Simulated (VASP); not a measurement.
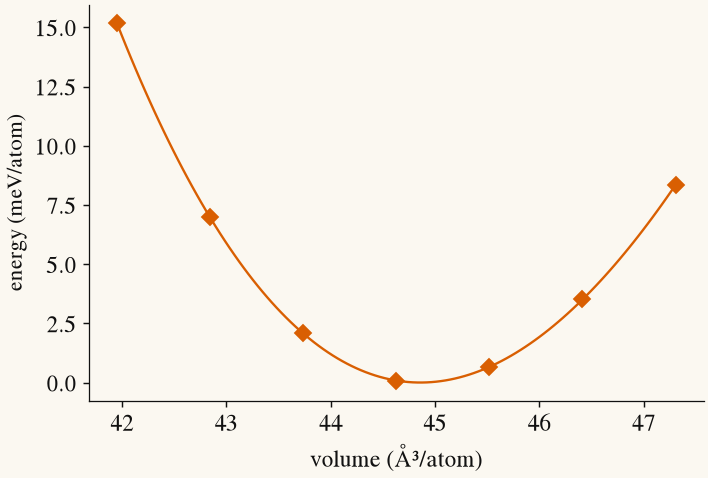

The picture above shows the energy against volume.

Calculation (VASP 6.6.1): plane-wave DFT, no spin polarisation; energies at scaled volumes of the given cell, shape and fractions fixed, counted from the fit's minimum, third-order Birch-Murnaghan fit. Level: PBE.

For which of these solids was it computed?
A. Si, Fd-3m (No. 227)
B. KF, Pm-3m (No. 221)
C. I, I4/mmm (No. 139)

C, I: energy from 0.08 meV/atom to 15.19 meV/atom, V0 44.86 Å³/atom, B0 22.4 GPa. The others give: KF, energy from 0.08 meV/atom to 8.93 meV/atom, V0 17.42 Å³/atom, B0 32.9 GPa; Si, energy from 0.20 meV/atom to 34.49 meV/atom, V0 20.45 Å³/atom, B0 89 GPa.

For I, limits of the calculation: the atomic fractions, and in a volume scan the shape, are frozen while scaling, which makes layered, chain and framework solids too stiff.

Run times: 24 timed runs behind this took 7.9 s to 5 min of wall time each (median 27 s), on one MPI rank of AMD EPYC 9R45 (Zen 5) or Intel Xeon Platinum 8375C (Ice Lake). The hosts were shared with other jobs.
